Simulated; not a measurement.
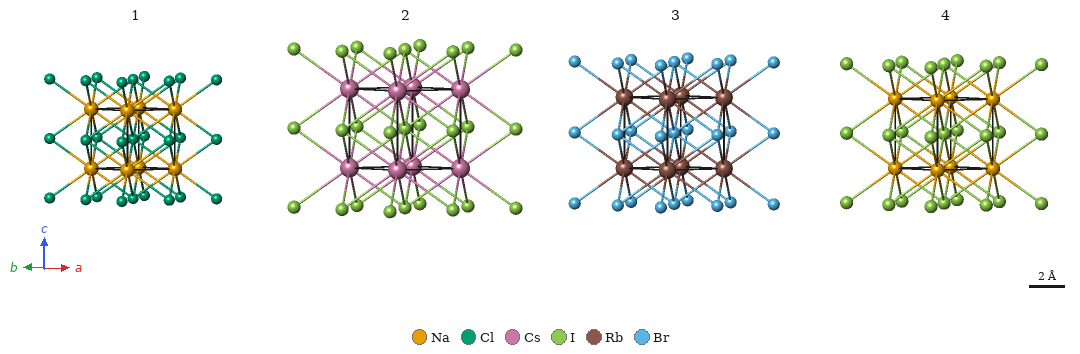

One structure type (space group Pm-3m for the parent) with different elements on its sites, each relaxed in cell and atoms to zero pressure (within 0.1 GPa). Style: ball-and-stick. Shown: the cell of the calculation, from a free direction.

These are results of an electronic-structure code, DFT r2SCAN, scalar-relativistic, plane waves, PAW, not measurements. Set-up: plane-wave cutoff 500 eV; k-point mesh 6 × 6 × 6; occupations gaussian; smearing width 0.02 eV; no spin polarisation.

Give the formulas, and rank the crystals by volume per atom, smallest first.

Answer. 1 = NaCl (20.7 Å³), 4 = NaI (33.0 Å³), 3 = RbBr (35.1 Å³), 2 = CsI (48.7 Å³).

Time and hardware: 4 of the runs behind this (r2SCAN cell relaxation; inputs of 2 atoms) took 4.8 to 48 s of wall time each, on one thread (processor not recorded). The program was a development build.
